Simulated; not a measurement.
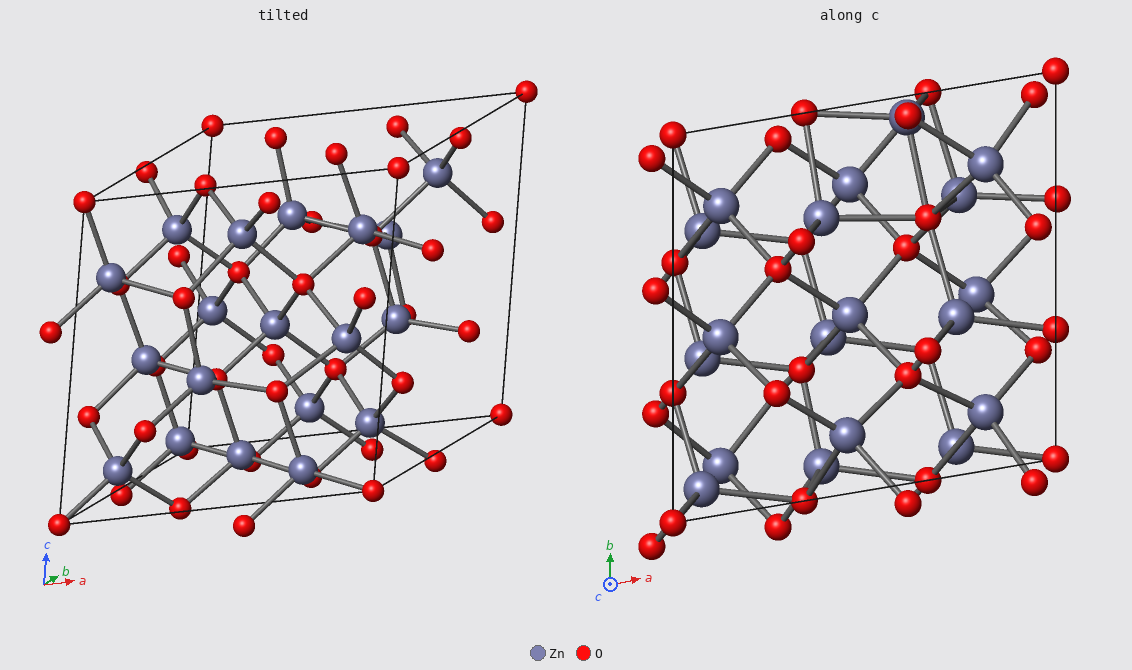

This ball-and-stick model is shown slightly off an axis and along the c axis. The parallelepiped is the simulation cell. Some atoms of the next cells are drawn as well.

What does the picture show?

The stoichiometry is Zn19O18. In the cell are 19 Zn, 18 O, which makes 1 formula unit. The bonds build a three-dimensional framework.

Its origin is a structure listed in the Materials Project, repeated into a supercell with a point defect put in. The atoms were relaxed in a fixed cell with DFT PBE, scalar-relativistic, plane waves, PAW.

The PBE relaxation behind this (37 atoms in its input) needed 2.9 min of wall time on 4 threads of Arm Neoverse V2, with a peak memory of 2.1 GiB. The host was shared, and the program was a development build.
